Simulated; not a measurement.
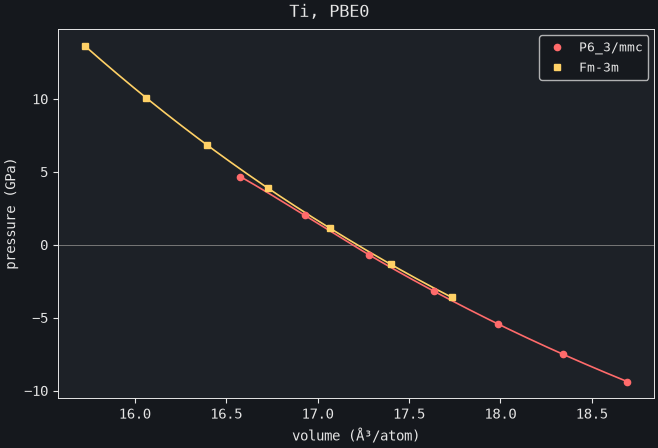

How it was computed, with an electronic-structure code: plane-wave DFT, no spin polarisation; energies at scaled volumes of the given cell, shape and fractions fixed, counted from the fit's minimum, third-order Birch-Murnaghan fit. Level: PBE0.

```tsv
setting	value
occupations	Fermi–Dirac
smearing width	0.05 eV
potentials	built-in PAW
wave cutoff	420 eV
density cutoff	1680 eV
```

**Figure.** Pressure against volume, with one curve for each structure, for Ti.

Settings that differ: P6_3/mmc: k mesh 6×6×4; Fm-3m: k mesh 6×6×6.

The fitted equilibrium volumes, smallest first, are P6_3/mmc 17.190, Fm-3m 17.217 Å³/atom. The fitted bulk moduli, smallest first, are Fm-3m 128.3, P6_3/mmc 130.8 GPa. For P6_3/mmc, the pressure falls from 4.67 GPa at volume 16.58 Å³/atom to −9.38 GPa at 18.69 Å³/atom, and changes sign near 17.19 Å³/atom. For Fm-3m, the pressure falls from 13.63 GPa at volume 15.73 Å³/atom to −3.61 GPa at 17.73 Å³/atom, and changes sign near 17.22 Å³/atom.

Caveats: coarse k mesh; the atomic fractions, and in a volume scan the shape, are frozen while scaling, which makes layered, chain and framework solids too stiff.

Run times: of two timed runs behind this (PBE0 equation of state), the shorter needed 77 s of wall time and the longer 3.5 min, on 2 threads of AMD EPYC 7R13 (Zen 3) or AMD EPYC 7R43 (Zen 3). The hosts were shared, and the program was a development build.
